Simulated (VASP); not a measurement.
## BaS: 7 runs along one coordinate

System: BaS (Fm-3m, 2 atoms in the cell).
Method: Kohn-Sham DFT of a periodic cell, PBEsol, VASP PAW PBE potentials, recommended, no spin polarisation (VASP 6.6.1).

The 7 runs differ only in the geometry, by an even scaling of the cell at fixed fractional positions. The structure derives from an entry of the Crystallography Open Database.

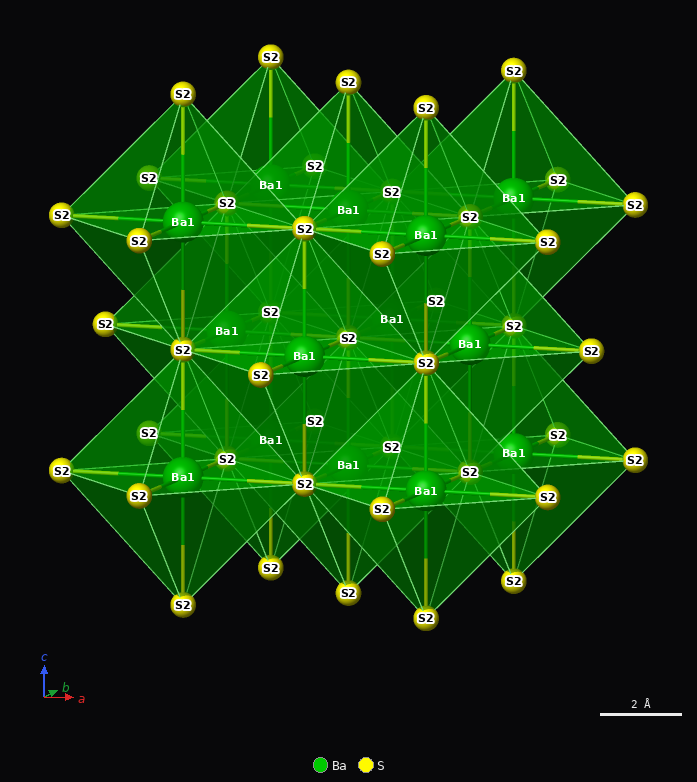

Figure 1. The structure of run 4 (polyhedral view of the cell 4 times as large as that of the calculation, set on its symmetry axes, seen slightly off an axis; polyhedra are completed across the faces of the cell; atoms are numbered from 1 in the order of the input).

**INCAR of run 4**
```
PREC = Accurate
ENCUT = 520
EDIFF = 1E-7
ISMEAR = -1
SIGMA = 0.05
LREAL = False
LASPH = True
NELM = 80
ALGO = Normal
ISIF = 2
LWAVE = False
LCHARG = True
GGA = PS
LELF = True
LVHAR = True
NBANDS = 15
```

**KPOINTS of run 4**
```
Automatic mesh
0
Gamma
  7 7 7
```

**POSCAR of run 4**
```
BaS
1.0
    0.0000000000      3.1937500000      3.1937500000
    3.1937500000      0.0000000000      3.1937500000
    3.1937500000      3.1937500000      0.0000000000
Ba S
1 1
Direct
    0.0000000000      0.0000000000      0.0000000000
    0.5000000000      0.5000000000      0.5000000000
```

Command:
```bash
cat potpaw_PBE.64/Ba_sv/POTCAR potpaw_PBE.64/S/POTCAR > POTCAR
mpirun -np 1 vasp_std > vasp.out
```

Lattice vectors (Å) and fractional positions of run 4:
```
   0.000000    3.193750    3.193750
   3.193750    0.000000    3.193750
   3.193750    3.193750    0.000000
Ba  0.000000  0.000000  0.000000
S   0.500000  0.500000  0.500000
```

Run 2 has the same physical settings and fractional positions; its lattice vectors (Å) are:
```
   0.000000    3.150586    3.150586
   3.150586    0.000000    3.150586
   3.150586    3.150586    0.000000
```

**Results, with one run withheld**

```csv
run,volume per atom (Å³),"free energy per atom, from the lowest run given (meV)",pressure (GPa),gap on the mesh (eV)
1,30.622,11.89,2.58,1.92
2,31.273,?,?,?
3,31.925,0.00,0.39,2.01
4,32.576,0.25,−0.53,2.04
5,33.228,4.04,−1.36,2.08
6,33.879,11.00,−2.09,2.11
7,34.531,20.81,−2.75,2.14
```

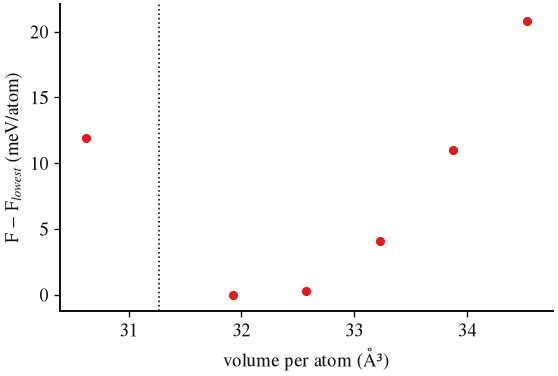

Figure 2. Free energy per atom of the runs given; the dotted line marks run 2.

Estimate the energy of run 2 from the others.

A cubic polynomial in V^(−2/3) (the Birch–Murnaghan form), fitted to the 6 runs given, misses them by under 0.01 meV per atom. With x = V^(−2/3) − 0.09769 Å⁻², it reads F = 0.93259 − 2331.9 x + 1.0544e+06 x² + 2.9282e+06 x³ (meV per atom). At run 2 it gives 3.73 meV per atom, and the run itself gives 3.73. The slope of the fit gives a pressure −dF/dV of 1.44 GPa there, and the run prints 1.42 GPa. The fit has its minimum at 32.205 Å³ per atom, where V d²F/dV² gives 45.9 GPa: the bulk modulus at this level, since symmetry fixes the shape and the positions. The gap on the mesh goes, without turning, from 1.92 eV in run 1 to 2.14 eV in run 7; run 2 has 1.97 eV. These are gaps of this functional on this mesh, which can miss the band edges; they aren't the measured gap.

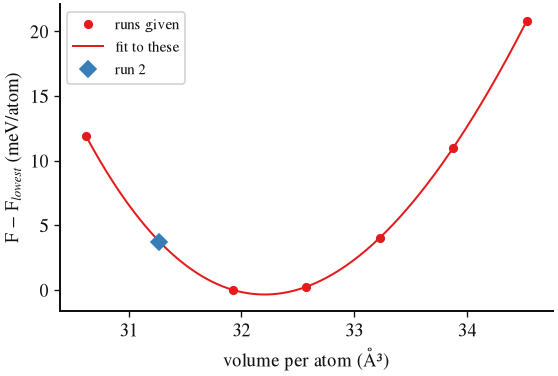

Figure 3. The fit and the withheld run.

**OSZICAR and lines of OUTCAR (run 2)**
```
N       E                     dE             d eps       ncg     rms          rms(c)
DAV:   1     0.833211580003E+02    0.83321E+02   -0.69633E+03   600   0.937E+02
DAV:   2    -0.648133475273E+01   -0.89802E+02   -0.80984E+02   841   0.168E+02
DAV:   3    -0.110641299499E+02   -0.45828E+01   -0.45464E+01   786   0.402E+01
DAV:   4    -0.111338992787E+02   -0.69769E-01   -0.69747E-01   786   0.526E+00
DAV:   5    -0.111356464841E+02   -0.17472E-02   -0.17472E-02   797   0.722E-01    0.490E+00
DAV:   6    -0.107156507162E+02    0.42000E+00   -0.54307E-01   691   0.452E+00    0.337E+00
DAV:   7    -0.107065547070E+02    0.90960E-02   -0.14142E-01   755   0.209E+00    0.181E+00
DAV:   8    -0.107113660304E+02   -0.48113E-02   -0.19526E-02   684   0.906E-01    0.220E-01
DAV:   9    -0.107107017087E+02    0.66432E-03   -0.29037E-03   775   0.345E-01    0.102E-01
DAV:  10    -0.107110899984E+02   -0.38829E-03   -0.47993E-04   663   0.158E-01    0.289E-02
DAV:  11    -0.107110895861E+02    0.41237E-06   -0.57827E-05   789   0.505E-02    0.566E-03
DAV:  12    -0.107110905004E+02   -0.91439E-06   -0.50213E-06   698   0.133E-02    0.698E-03
DAV:  13    -0.107110904788E+02    0.21676E-07   -0.49479E-07   711   0.458E-03
   1 F= -.10711090E+02 E0= -.10711090E+02  d E =-.229791E-09
[... from OUTCAR:]
  free energy    TOTEN  =       -10.71109048 eV
  energy without entropy =      -10.71109048  energy(sigma->0) =      -10.71109048
 E-fermi :   2.5286     XC(G=0):  -8.9946     alpha+bet :-10.0963
  free  energy   TOTEN  =       -10.7110904788 eV
  energy  without entropy=      -10.7110904785  energy(sigma->0) =      -10.71109048
```

Wall times with 2 atoms in the input: PBEsol equation of state (6 runs), 31 to 34 s each; PBEsol single point, 33 s. They ran on one MPI rank of AMD EPYC 7R43 (Zen 3). The times give a sense of scale, and aren't a controlled comparison. The hosts were shared with other jobs.
